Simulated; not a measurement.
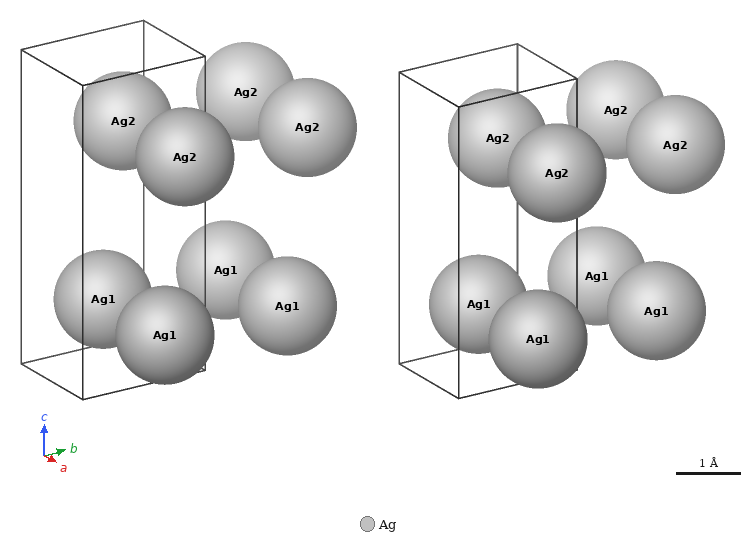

Two geometries of solid Ag (a generated structure, set up in Cmcm) (coarse preliminary run), drawn at one scale. One is the start of a relaxation, the other its converged end. Style: spheres-only. Shown: the cell of the calculation, repeated 2 × 2 × 1 with one cell outlined, slightly off an axis.

Theory: DFT r2SCAN, scalar-relativistic, plane waves, PAW. Settings: plane-wave cutoff 500 eV; k-point mesh 8 × 8 × 4; occupations gaussian; smearing width 0.1 eV; no spin polarisation; cell and atoms relaxed; force threshold 0.05 eV/Å; at most 60 steps.

Q: Which geometry has the lower energy?

A: The right one is the relaxed one. Case: Au → Ag on all its sites, cell and atoms relaxed. After 3 accepted moves (4 points after the start) the energy has fallen by 97.5 meV per atom. The largest force component goes from 0.0077 to 0.001 eV/Å. The pressure goes from −9.51 to −0.10 GPa. At 1 point the geometry stayed and the basis and grid were re-selected for the new cell (energy shift of 0.9 meV per atom at most each time). The largest moves relative to the cell, 0.015 Å, are those of Ag1 and Ag2. Ag1 goes along [−1 1 0]. The drawn cell changes as follows: a = b 3.049 → 2.952 Å (−3.2 %), c 5.073 → 4.709 Å (−7.2 %), γ 121.8° → 121.9°; the volume changes by −13.1 %. Some distances before and after: Ag1–Ag2 3.081 → 2.884 Å, Ag1–Ag2 (another image) 3.077 → 2.904 Å, Ag1–Ag1 2.966 → 2.865 Å, Ag1–Ag1 (another image) 3.049 → 2.952 Å. The space group stays Cmcm (No. 63).

Run time: a run of the r2SCAN cell relaxation behind this (2 atoms in its input) needed 34 s on one thread of Arm Neoverse V1, with a peak memory of 0.45 GiB. The command was `dft run input.yaml --threads 1 --pin off --max-ram 2560MiB --backend cpu --events-out ev --progress --plain --runs-dir out`. The host was shared, so the time is rough. The program was a development build.
